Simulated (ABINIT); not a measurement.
Single-point calculation of MgO₂

- system: MgO₂ (R-3m, 3 atoms in the cell)
- method: Kohn-Sham DFT of a periodic cell, PBEsol, PseudoDojo NC SR PBEsol v0.4.1 standard, no spin polarisation (ABINIT 10.8.3)

The structure derives from a Materials Project entry.

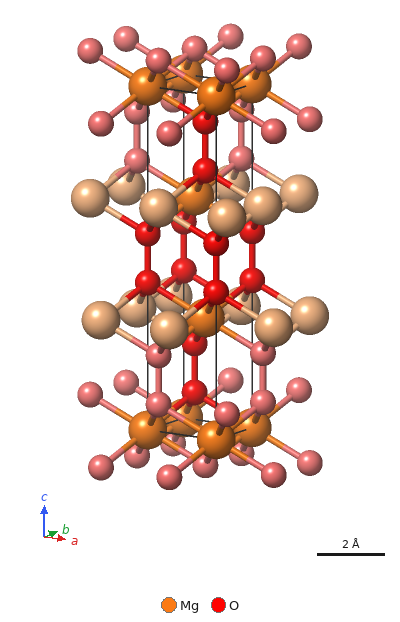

The structure as given in the input (ball-and-stick view of the cell 3 times as large as that of the calculation, set on its symmetry axes, seen slightly off an axis; neighbours outside the cell are drawn fainter). An atom can appear more than once, as a periodic image. Near neighbours in the periodic cell (some may lie outside the picture): Mg has 6 O at 2.11 Å; O has 3 Mg at 2.11 Å and 1 O at 1.49 Å.

**Key numbers**

| quantity | value |
| --- | --- |
| outcome | converged |
| space group (tolerance 0.01 Å) | R-3m (166) |
| electrons treated | 22 |
| free energy | −2511.4631 eV |
| Fermi energy | 4.618 eV |
| gap on the k-point mesh | 2.17 eV |
| pressure | −5.93 GPa |
| largest force (length of the vector) | 0.315 eV/Å |
| hardware | 4 threads of AMD EPYC (Zen 5), 64 GiB of memory available, shared host |
| wall time | 14 s (CPU time 54 s) |
| peak memory | 0.36 GiB |

The cell is under a tension of 5.9 GPa at this level, so it is not at its equilibrium volume.

**Input file**
```
# Pseudopotentials
pp_dirpath "./"
pseudos "Mg.upf, O.upf"

# Structure
acell 7.4737570706 7.4737570706 7.4737570706
rprim
     0.4057609562     0.2342661973     0.8834463171
    -0.4057609562     0.2342661973     0.8834463171
     0.0000000000    -0.4685323946     0.8834463171
ntypat 2
znucl 12 8
natom 3
typat 1 2 2
xred
     0.0000000000     0.0000000000     0.0000000000
     0.5712140000     0.5712140000     0.5712140000
     0.4287860000     0.4287860000     0.4287860000

# Plane-wave basis
ecut 1034.032677 eV

# k points
kptopt 1
ngkpt 8 8 8
nshiftk 1
shiftk 0.0 0.0 0.0

# Exchange and correlation
ixc -116133

# Bands and occupations
nband 15
occopt 3
tsmear 0.05 eV

# SCF cycle
nstep 100
tolvrs 1.0e-10

# Output
iomode 3
prtwf 0
prtden 0
prteig 0
prtebands 0
enunit 2
```

Command:
```bash
mpirun --bind-to none -np 4 abinit run.abi > log 2>&1
```

**Output**
```
.Version 10.8.3 of ABINIT
 Symmetries : space group R-3 m (#166); Bravais hR (rhombohedral)
================================================================================
 Values of the parameters that define the memory need of the present run
     intxc =       0    ionmov =       0      iscf =       7    lmnmax =       5
     lnmax =       5     mgfft =      45  mpssoang =       3    mqgrid =    3001
     natom =       3  nloc_mem =       1    nspden =       1   nspinor =       1
    nsppol =       1      nsym =      12    n1xccc =    2501    ntypat =       2
    occopt =       3   xclevel =       2
       mpw =        2382          nfft =       91125          nkpt =          65
================================================================================
================================================================================

--------------------------------------------------------------------------------
------------- Echo of variables that govern the present computation ------------
--------------------------------------------------------------------------------
 -outvars: echo values of preprocessed input variables --------
            acell      7.4737570706E+00  7.4737570706E+00  7.4737570706E+00 Bohr
              amu      2.43050000E+01  1.59994000E+01
             ecut      3.80000000E+01 Hartree
           enunit           2
                       outvar_i_n : Printing only first  50 k-points.
              ixc     -116133
                       outvar_i_n : Printing only first  50 k-points.
         kptrlatt        8    0    0      0    8    0      0    0    8
          kptrlen      4.85209410E+01
            natom           3
            nband          15
            ngfft          45      45      45
             nkpt          65
            nstep         100
             nsym          12
           ntypat           2
                       prtocc : prtvol=0, do not print more k-points.
           occopt           3
           prtden           0
        prtebands           0
           prteig           0
            prtwf           0
            rprim      4.0576095620E-01  2.3426619730E-01  8.8344631710E-01
                      -4.0576095620E-01  2.3426619730E-01  8.8344631710E-01
                       0.0000000000E+00 -4.6853239460E-01  8.8344631710E-01
          spgroup         166
           tolvrs      1.00000000E-10
           tsmear      1.83746611E-03 Hartree
            typat      1  2  2
                       outvars : Printing only first  50 k-points.
           xangst      0.0000000000E+00  0.0000000000E+00  0.0000000000E+00
                       3.6765577441E-18  4.4940232685E-17  5.9874289432E+00
                       1.4913381891E-19  1.3610805646E-17  4.4945076746E+00
            xcart      0.0000000000E+00  0.0000000000E+00  0.0000000000E+00
                       6.9476872225E-18  8.4924731809E-17  1.1314600901E+01
                       2.8182207384E-19  2.5720695023E-17  8.4933885758E+00
             xred      0.0000000000E+00  0.0000000000E+00  0.0000000000E+00
                       5.7121400000E-01  5.7121400000E-01  5.7121400000E-01
                       4.2878600000E-01  4.2878600000E-01  4.2878600000E-01
            znucl       12.00000    8.00000

================================================================================

 chkinp: Checking input parameters for consistency.

================================================================================
== DATASET  1 ==================================================================

--- !DatasetInfo
iteration_state: {dtset: 1, }
dimensions: {natom: 3, nkpt: 65, mband: 15, nsppol: 1, nspinor: 1, nspden: 1, mpw: 2382, }
cutoff_energies: {ecut:  38.0, pawecutdg:  -1.0, }
electrons: {nelect:   2.20000000E+01, charge:   0.00000000E+00, occopt:   3.00000000E+00, tsmear:   1.83746611E-03, }
meta: {optdriver: 0, ionmov: 0, optcell: 0, iscf: 7, paral_kgb: 0, }
...

 Real(R)+Recip(G) space primitive vectors, cartesian coordinates (Bohr,Bohr^-1):
 R(1)=  3.0325588  1.7508486  6.6026632  G(1)=  0.1648773  0.0951919  0.0504847
 R(2)= -3.0325588  1.7508486  6.6026632  G(2)= -0.1648773  0.0951919  0.0504847
 R(3)=  0.0000000 -3.5016973  6.6026632  G(3)=  0.0000000 -0.1903839  0.0504847
 Unit cell volume ucvol=  2.1034308E+02 bohr^3
 Angles (23,13,12)=  4.78776427E+01  4.78776427E+01  4.78776427E+01 degrees

 getcut: wavevector=  0.0000  0.0000  0.0000  ngfft=  45  45  45
         ecut(hartree)=     38.000   => boxcut(ratio)=   2.12191

--- Pseudopotential description ------------------------------------------------
- pspini: atom type   1  psp file is ./Mg.upf
12 -116133 1 -1 1510                          pspcod,pspxc,lmax,lloc,mmax
     nproj     2     2     0

- pspini: atom type   2  psp file is ./O.upf
12 -116133 2 -1 936                           pspcod,pspxc,lmax,lloc,mmax
     nproj     2     2     1

   4.76090348E+02                                ecore*ucvol(ha*bohr**3)
--------------------------------------------------------------------------------

================================================================================

--- !BeginCycle
iteration_state: {dtset: 1, }
solver: {iscf: 7, nstep: 100, nline: 4, wfoptalg: 0, }
tolerances: {tolvrs: 1.00E-10, }
...

     iter   Etot(hartree)      deltaE(h)  residm     vres2
 ETOT  1  -92.202516543695    -9.220E+01 1.514E-01 3.056E+02
 ETOT  2  -92.265966720839    -6.345E-02 9.124E-03 1.687E+02
 ETOT  3  -92.294102109373    -2.814E-02 4.133E-03 3.917E+00
 ETOT  4  -92.294556083866    -4.540E-04 1.159E-03 7.990E-02
 ETOT  5  -92.294566055363    -9.971E-06 6.287E-04 1.188E-03
 ETOT  6  -92.294566127739    -7.238E-08 5.782E-04 3.727E-05
 ETOT  7  -92.294566129533    -1.794E-09 5.437E-04 7.171E-07
 ETOT  8  -92.294566129598    -6.510E-11 4.049E-04 6.682E-08
 ETOT  9  -92.294566129605    -6.281E-12 3.334E-04 2.293E-09
 ETOT 10  -92.294566129602     2.103E-12 2.246E-04 7.884E-11

 At SCF step   10       vres2   =  7.88E-11 < tolvrs=  1.00E-10 =>converged.

 Cartesian components of stress tensor (hartree/bohr^3)
  sigma(1 1)=  1.63461174E-04  sigma(3 2)=  0.00000000E+00
  sigma(2 2)=  1.63461173E-04  sigma(3 1)=  0.00000000E+00
  sigma(3 3)=  2.77734980E-04  sigma(2 1)=  0.00000000E+00

--- !ResultsGS
iteration_state: {dtset: 1, }
comment   : Summary of ground state results
lattice_vectors:
- [  3.0325588,   1.7508486,   6.6026632, ]
- [ -3.0325588,   1.7508486,   6.6026632, ]
- [  0.0000000,  -3.5016973,   6.6026632, ]
lattice_lengths: [   7.47376,    7.47376,    7.47376, ]
lattice_angles: [ 47.878,  47.878,  47.878, ] # degrees, (23, 13, 12)
lattice_volume:   2.1034308E+02
convergence: {deltae:  2.103E-12, res2:  7.884E-11, residm:  2.246E-04, diffor: null, }
etotal    :  -9.22945661E+01
entropy   :   0.00000000E+00
fermie    :   1.69693839E-01
cartesian_stress_tensor: # hartree/bohr^3
- [  1.63461174E-04,   0.00000000E+00,   0.00000000E+00, ]
- [  0.00000000E+00,   1.63461173E-04,   0.00000000E+00, ]
- [  0.00000000E+00,   0.00000000E+00,   2.77734980E-04, ]
pressure_GPa:  -5.9299E+00
xred      :
- [  0.0000E+00,   0.0000E+00,   0.0000E+00, Mg]
- [  5.7121E-01,   5.7121E-01,   5.7121E-01,  O]
- [  4.2879E-01,   4.2879E-01,   4.2879E-01,  O]
cartesian_forces: # hartree/bohr
- [ -0.00000000E+00,  -0.00000000E+00,  -0.00000000E+00, ]
- [  2.36376117E-20,  -3.67566300E-20,  -6.12848748E-03, ]
- [ -2.36376117E-20,   3.67566300E-20,   6.12848748E-03, ]
force_length_stats: {min:   0.00000000E+00, max:   6.12848748E-03, mean:   4.08565832E-03, }
...

 Integrated electronic density in atomic spheres:
 ------------------------------------------------
 Atom  Sphere_radius  Integrated_density
    1        2.00000          8.36341103
    2        2.00000          6.28911855
    3        2.00000          6.28911855
================================================================================

 ----iterations are completed or convergence reached----

 Mean square residual over all n,k,spin=   26.879E-08; max=  22.457E-05
 reduced coordinates (array xred) for    3 atoms
       0.000000000000      0.000000000000      0.000000000000
       0.571214000000      0.571214000000      0.571214000000
       0.428786000000      0.428786000000      0.428786000000
 rms dE/dt=  3.3039E-02; max dE/dt=  4.0464E-02; dE/dt below (all hartree)
    1       0.000000000000      0.000000000000      0.000000000000
    2       0.040464338515      0.040464338515      0.040464338515
    3      -0.040464338515     -0.040464338515     -0.040464338515

 cartesian coordinates (angstrom) at end:
    1      0.00000000000000     0.00000000000000     0.00000000000000
    2      0.00000000000000     0.00000000000000     5.98742894319966
    3      0.00000000000000     0.00000000000000     4.49450767459973

 cartesian forces (hartree/bohr) at end:
    1     -0.00000000000000    -0.00000000000000    -0.00000000000000
    2      0.00000000000000    -0.00000000000000    -0.00612848748169
    3     -0.00000000000000     0.00000000000000     0.00612848748169
 frms,max,avg= 2.8889967E-03 6.1284875E-03   0.000E+00  0.000E+00  0.000E+00 h/b

 cartesian forces (eV/Angstrom) at end:
    1     -0.00000000000000    -0.00000000000000    -0.00000000000000
    2      0.00000000000000    -0.00000000000000    -0.31513949702517
    3     -0.00000000000000     0.00000000000000     0.31513949702517
 frms,max,avg= 1.4855818E-01 3.1513950E-01   0.000E+00  0.000E+00  0.000E+00 e/A
 length scales=  7.473757070600  7.473757070600  7.473757070600 bohr
              =  3.954941918904  3.954941918904  3.954941918904 angstroms
 Fermi (or HOMO) energy (hartree) =   0.16969   Average Vxc (hartree)=  -0.39138
 Eigenvalues (hartree) for nkpt=  65  k points:
 kpt#   1, nband= 15, wtk=  0.00195, kpt=  0.0000  0.0000  0.0000 (reduced coord)
  -2.56239   -1.34888   -1.34770   -1.34770   -0.65262   -0.40308   -0.15690    0.00552
   0.00552    0.09809    0.09809    0.29294    0.30069    0.56770    0.63606
      occupation numbers for kpt#   1
   2.00000    2.00000    2.00000    2.00000    2.00000    2.00000    2.00000    2.00000
   2.00000    2.00000    2.00000    0.00000    0.00000    0.00000    0.00000
 prteigrs : prtvol=0 or 1, do not print more k-points.

 Fermi (or HOMO) energy (eV) =   4.61760   Average Vxc (eV)= -10.64993
 Eigenvalues (   eV  ) for nkpt=  65  k points:
 kpt#   1, nband= 15, wtk=  0.00195, kpt=  0.0000  0.0000  0.0000 (reduced coord)
 -69.72614  -36.70495  -36.67268  -36.67268  -17.75872  -10.96831   -4.26934    0.15020
   0.15020    2.66903    2.66903    7.97125    8.18231   15.44789   17.30806
 prteigrs : prtvol=0 or 1, do not print more k-points.

--- !EnergyTerms
iteration_state     : {dtset: 1, }
comment             : Components of total free energy in Hartree
kinetic             :  5.58494921179085E+01
hartree             :  2.76813219610829E+01
xc                  : -1.60403062916171E+01
Ewald energy        : -5.49527945764114E+01
psp_core            :  2.26339914348134E+00
local_psp           : -8.39155899585830E+01
non_local_psp       : -2.31800885254632E+01
internal            : -9.22945661296019E+01
'-kT*entropy'       : -4.36616262854861E-13
total_energy        : -9.22945661296024E+01
total_energy_eV     : -2.51146308735785E+03
band_energy         : -1.53548247183310E+01
...

 Cartesian components of stress tensor (hartree/bohr^3)
  sigma(1 1)=  1.63461174E-04  sigma(3 2)=  0.00000000E+00
  sigma(2 2)=  1.63461173E-04  sigma(3 1)=  0.00000000E+00
  sigma(3 3)=  2.77734980E-04  sigma(2 1)=  0.00000000E+00

-Cartesian components of stress tensor (GPa)         [Pressure= -5.9299E+00 GPa]
- sigma(1 1)=  4.80919378E+00  sigma(3 2)=  0.00000000E+00
- sigma(2 2)=  4.80919374E+00  sigma(3 1)=  0.00000000E+00
- sigma(3 3)=  8.17124523E+00  sigma(2 1)=  0.00000000E+00

== END DATASET(S) ==============================================================
================================================================================

 -outvars: echo values of variables after computation  --------
            acell      7.4737570706E+00  7.4737570706E+00  7.4737570706E+00 Bohr
           etotal     -9.2294566130E+01
            fcart     -0.0000000000E+00 -0.0000000000E+00 -0.0000000000E+00
                       2.3637611683E-20 -3.6756629955E-20 -6.1284874817E-03
                      -2.3637611683E-20  3.6756629955E-20  6.1284874817E-03
            rprim      4.0576095620E-01  2.3426619730E-01  8.8344631710E-01
                      -4.0576095620E-01  2.3426619730E-01  8.8344631710E-01
                       0.0000000000E+00 -4.6853239460E-01  8.8344631710E-01
           strten      1.6346117399E-04  1.6346117293E-04  2.7773498013E-04
                       0.0000000000E+00  0.0000000000E+00  0.0000000000E+00
           xangst      0.0000000000E+00  0.0000000000E+00  0.0000000000E+00
                       3.6765577441E-18  4.4940232685E-17  5.9874289432E+00
                       1.4913381891E-19  1.3610805646E-17  4.4945076746E+00
             xred      0.0000000000E+00  0.0000000000E+00  0.0000000000E+00
                       5.7121400000E-01  5.7121400000E-01  5.7121400000E-01
                       4.2878600000E-01  4.2878600000E-01  4.2878600000E-01
 Calculation completed.
```

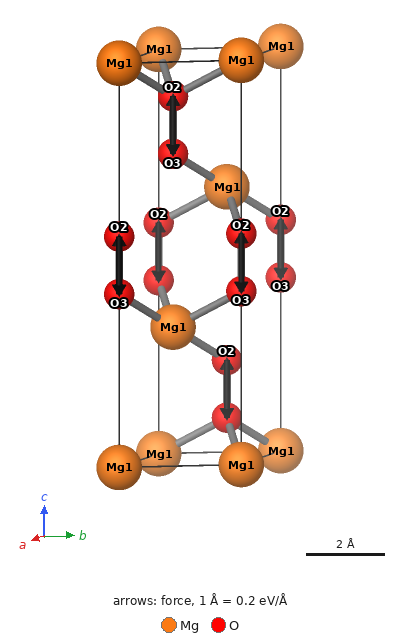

Forces on the atoms as black arrows (ball-and-stick view of the cell 3 times as large as that of the calculation, set on its symmetry axes, seen slightly off an axis; atoms are numbered from 1 in the order of the input). The largest act on O2, O3 (0.32 eV/Å). The geometry is not a stationary point of this energy.
